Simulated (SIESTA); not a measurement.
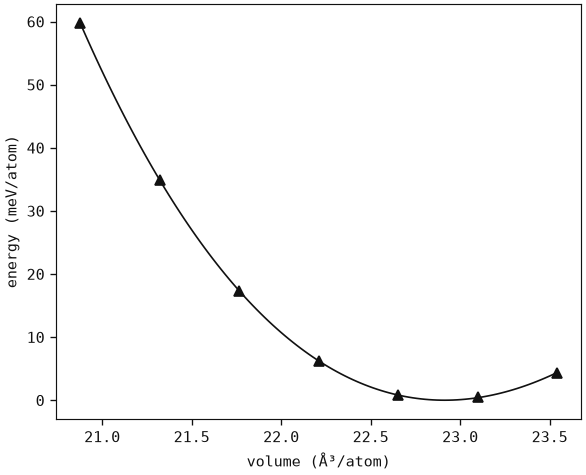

The figure shows the energy against volume for SnAu, space group P6_3/mmc (No. 194).

Cell as given: a = 4.314 Å, b = 4.314 Å, c = 5.512 Å, α = 90.00°, β = 90.00°, γ = 120.00°; 4 atoms.

How it was computed, with SIESTA 5.4.2: DFT in numerical atomic orbitals with pseudopotentials, no spin polarisation; energies at scaled volumes of the given cell, shape and fractions fixed, counted from the fit's minimum, third-order Birch-Murnaghan fit. Level: PBEsol.

k mesh 7×7×5; occupations Fermi–Dirac; smearing width 0.05 eV; potentials PseudoDojo 0.4 standard, converted to PSML, two zetas on semicore shells; program settings basis DZP, mesh cutoff 800 Ry.

This calculation gives: equilibrium volume 22.91 Å³/atom and bulk modulus 86.4 GPa.

Now the level changes from PBEsol to LDA. What happens?

The equilibrium volume falls from 22.91 to 22.28 Å³/atom (−2.7 %) and the bulk modulus rises from 86.4 to 95.0 GPa (+10 %).

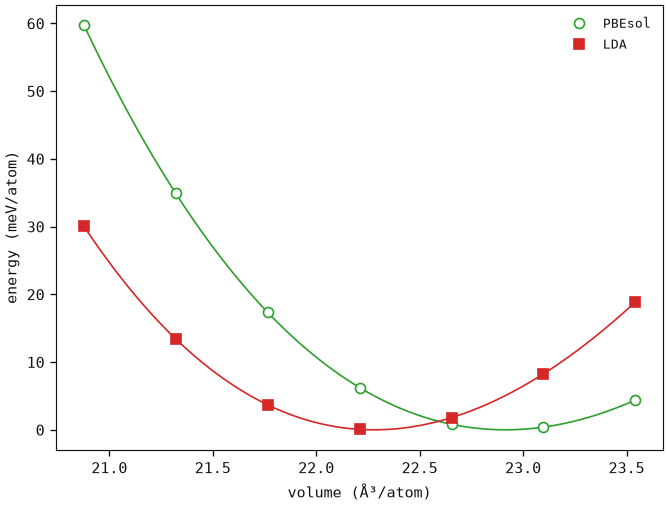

The two results together.

For both, limits of the calculation: mulliken charges of long orbitals; short basis over semicore shells; spin-orbit coupling left out, heavy elements; the atomic fractions, and in a volume scan the shape, are frozen while scaling, which makes layered, chain and framework solids too stiff.

V0 and the bulk modulus come from third-order Birch–Murnaghan fits.

Wall time of the runs with 4 atoms in the input: PBEsol single point (7 runs), 72 to 83 s each; LDA single point (7 runs), 77 to 90 s each; PBEsol equation of state, 9.1 min; LDA equation of state, 9.8 min. They ran on one thread of Arm Neoverse V2 or Intel Xeon 6975P-C (Granite Rapids). Each time covers all that its run computed. The hosts were shared with other jobs, which can slow a run.
